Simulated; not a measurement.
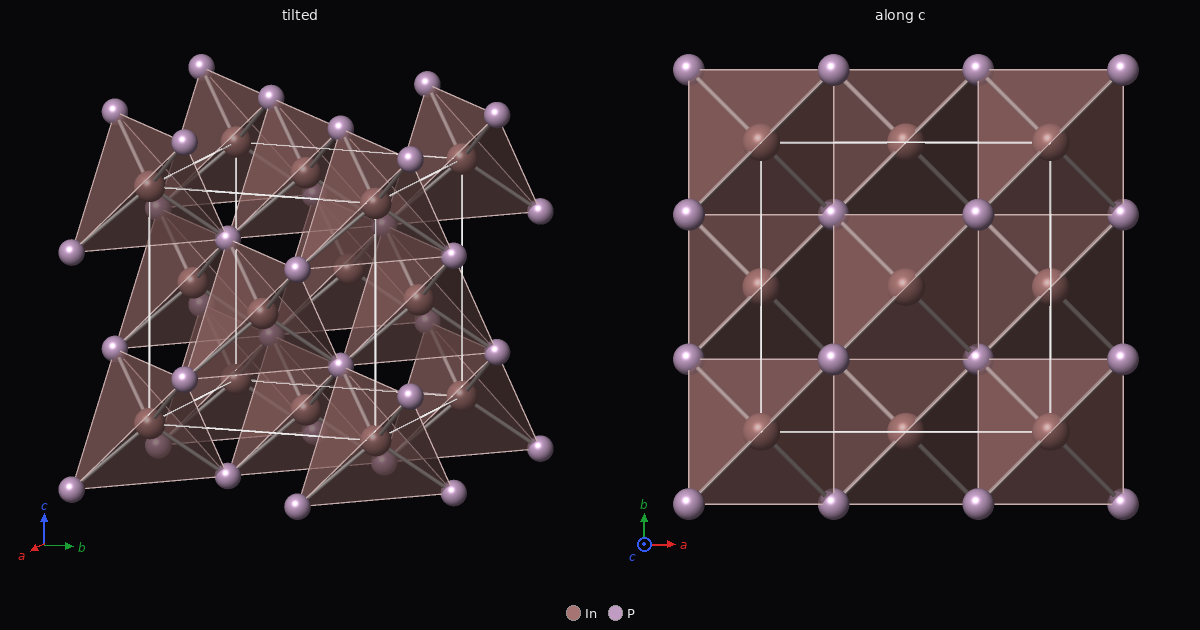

Drawn in the polyhedral manner and seen slightly off an axis and along the c axis. The parallelepiped is the conventional unit cell. A few atoms beyond the faces are included.

InP, zinc blende (sphalerite type), space group F-43m (No. 216), a = 5.861 Å, b = 5.861 Å, c = 5.861 Å, α = 90.00°, β = 90.00°, γ = 90.00°. Starting structure: a structure as deposited in the Crystallography Open Database. Earlier steps of the study may have refined or changed the cell and positions. It was run through an electronic-structure code as a DFT input.

This one geometry was computed with an electronic-structure code (DFT, plane waves, PAW) at three levels of theory: r2SCAN, PBE with spin-orbit coupling and PBE.

Question: Which level gives the highest pressure at this volume, and what does that say about its equilibrium volume?

Answer: Highest: PBE with spin-orbit coupling (3.3 GPa) and PBE (3.3 GPa), which points to the largest equilibrium volume. Lowest, with the smallest volume: r2SCAN (1.7 GPa). Levels within 0.5 GPa of each other can't be told apart.

Question: How does the band gap change with the level of theory?

Answer: PBE with spin-orbit coupling: a gap of 0.69 eV on the k-mesh; PBE: a gap of 0.72 eV on the k-mesh; r2SCAN: a gap of 1.16 eV on the k-mesh.

Question: Collect the results in a table.

Answer:
| level | cutoff (eV) | k-mesh of the run's cell | gap (eV) | pressure (GPa) |
| --- | --- | --- | --- | --- |
| r2SCAN | 500 | 10×10×10 | 1.16 | 1.7 |
| PBE with spin-orbit coupling | 420 | 8×8×8 | 0.69 | 3.3 |
| PBE | 420 | 10×10×10 | 0.72 | 3.3 |

Gaps are taken on the k-mesh or band path of each run.

Wall time of the runs with 2 atoms in the input: PBE single point, 3 s; r2SCAN single point, 5.1 s; PBE single point with spin-orbit coupling, 5.4 min. They ran on 4 threads of Intel Xeon at 2.5 GHz (Skylake/Cascade Lake). Launch command: `dft run input.yaml --threads 4 --pin off --max-ram 9216MiB --backend cpu --events-out ev --progress --plain --runs-dir out`. The times give a sense of scale, and aren't a controlled comparison. The hosts were shared, and the program was a development build.
